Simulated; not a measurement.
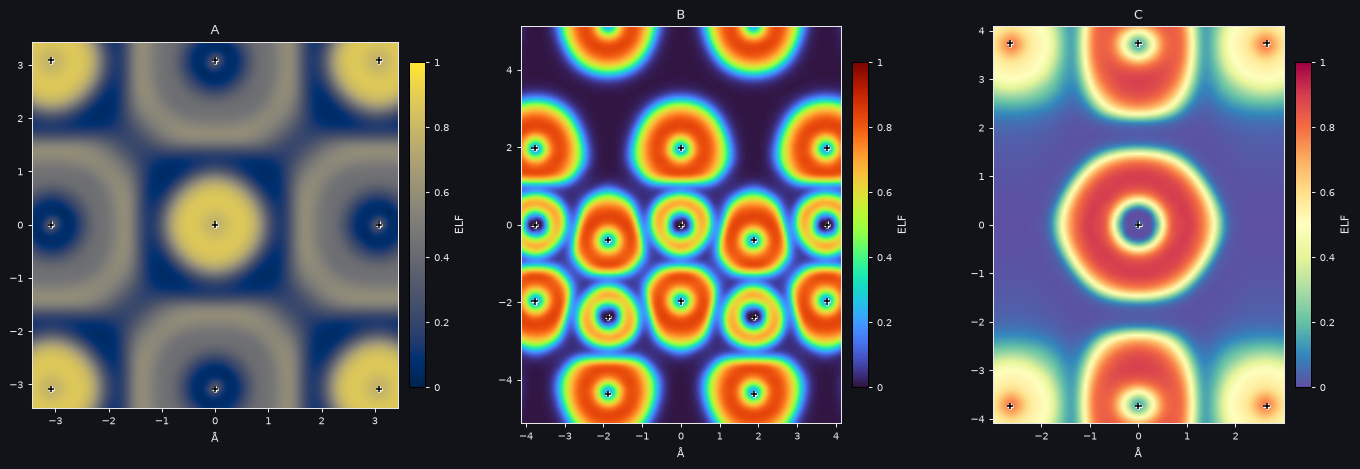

The electron localisation function of 3 systems, each on a plane through atoms (crosses mark nuclei in the plane).

Computed with an electronic-structure code, DFT, r2SCAN+rVV10, plane waves, PAW.

System 1: TiO2, the (010) plane of the conventional cell. Space group I4₁/amd; a structure from a database of computed crystals, not necessarily the ambient phase; started from the database structure prototype, which need not be the ambient phase; computed without spin polarisation.

```xyz
12
Lattice="3.7755 0.0000 0.0000 0.0000 3.7755 0.0000 0.0000 0.0000 9.5298" Properties=species:S:1:pos:R:3 pbc="T T T"
Ti    0.0000    0.0000    0.0000
Ti    1.8877    1.8877    4.7649
Ti    0.0000    1.8877    2.3825
Ti    1.8877    0.0000    7.1474
O     0.0000    1.8877    4.3651
O     1.8877    0.0000    9.1301
O     0.0000    0.0000    1.9827
O     1.8877    1.8877    6.7476
O     0.0000    1.8877    0.3998
O     1.8877    0.0000    5.1647
O     0.0000    0.0000    7.5471
O     1.8877    1.8877    2.7822
```

System 2: CsHgCl3, the (011̄) plane of the conventional cell. Space group Pm-3m; started from the cubic perovskite prototype, which need not be the ambient phase.

System 3: LuBi, the (010) plane of the conventional cell. Space group Fm-3m; started from the rocksalt prototype, which need not be the ambient phase.

```
Lu Bi
1.0
     6.16990    0.00000    0.00000
     0.00000    6.16990    0.00000
     0.00000    0.00000    6.16990
Lu Bi
4 4
Cartesian
  0.0000 0.0000 0.0000
  3.0849 3.0849 0.0000
  3.0849 0.0000 3.0849
  0.0000 3.0849 3.0849
  3.0849 0.0000 0.0000
  0.0000 3.0849 0.0000
  0.0000 0.0000 3.0849
  3.0849 3.0849 3.0849
```

Match each panel to its system.

Panel A is system 3, LuBi: the plane holds Lu and Bi. Lu–Bi (3.08 Å): the ELF peaks at about 0.60 in the valence shell of Bi, 1.4 Å from its nucleus, and is about 0.50 at the midpoint. Panel B is system 1, TiO2: the plane holds Ti and O. Ti–O (1.93 Å): the ELF peaks at about 0.80 in the valence shell of O, 0.6 Å from its nucleus, and is about 0.20 at the midpoint (no shared electron pair shows on this line). Panel C is system 2, CsHgCl3: the plane holds Cs, Hg and Cl. Hg–Cl (2.64 Å): the ELF peaks at about 0.80 in the valence shell of Cl, 0.8 Å from its nucleus, and drops to about 0.15 between the two atoms.

Run times: 3 timed runs behind this (r2SCAN+rVV10 relaxation; inputs of 2 to 6 atoms) needed 18 to 67 s of wall time each, on 2 threads of Arm Neoverse V1. Launch command: `dft run input.yaml --threads 2 --pin off --max-ram 2211MiB --backend cpu --events-out ev --progress --plain --runs-dir out`. The hosts were shared, and the program was a development build.
